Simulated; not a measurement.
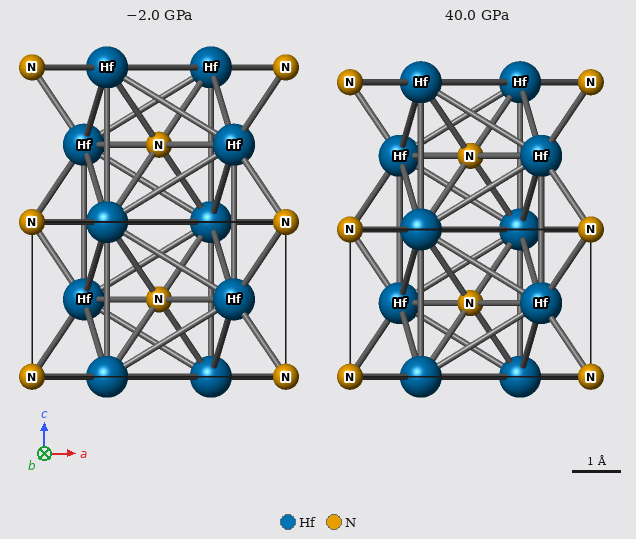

A crystal of Hf₂N (set up in P4_2/mnm), relaxed (cell and atoms) at several target pressures. The picture shows the first and the last member. Style: ball-and-stick. Shown: the cell of the calculation, repeated 1 × 1 × 2 with one cell outlined, along the b axis.

Computed with an electronic-structure code: DFT PBEsol, scalar-relativistic, plane waves, PAW. Set-up: plane-wave cutoff 420 eV; k-point mesh 8 × 8 × 12; occupations gaussian; smearing width 0.1 eV; no spin polarisation; cell and atoms relaxed; force threshold 0.008 eV/Å.

```csv
pressure (GPa),volume (Å³/atom),a (Å),c (Å)
−2.0,15.235,5.314,3.237
0.0,15.084,5.296,3.227
2.0,?,?,?
5.0,14.737,5.253,3.205
10.0,14.429,5.215,3.183
20.0,13.890,5.148,3.145
40.0,13.045,5.040,3.082
```

Fill in the missing row.

Answer. Murnaghan's form V = V₀(1 + B′P/B₀)^(−1/B′), with V₀ = 15.084 Å³ from the row at zero pressure, fits the other rows with B₀ = 206 GPa and B′ = 3.80 (largest miss 0.003 Å³). At 2.0 GPa it gives 15.084 × (1 + 3.80 × 2.0/206)^(−1/3.80) = 14.941 Å³ per atom. The calculation gives 14.938 Å³/atom (a = 5.277 Å, c = 3.218 Å). The estimate is 0.003 Å³/atom too high. From the first member to the last: Hf–Hf 3.149 → 2.987 Å, Hf–Hf 3.237 → 3.082 Å, Hf–Hf 3.072 → 2.938 Å.

The whole series:

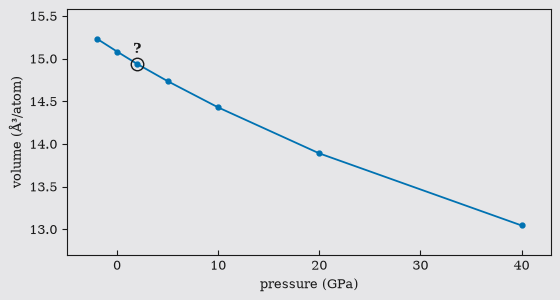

Whether another phase lies lower wasn't checked.

Run times: 7 of the runs behind this (inputs of 6 atoms) needed 2.7 to 4.5 min of wall time each (median 3.4 min), on one thread of Arm Neoverse V1 or Intel Xeon 6975P-C (Granite Rapids). Among them: PBEsol cell relaxation, 2.7 min. Launch command: `dft run input.yaml --threads 1 --pin off --max-ram 2560MiB --backend cpu --events-out ev --progress --plain --runs-dir out`. The hosts were shared, and the program was a development build.
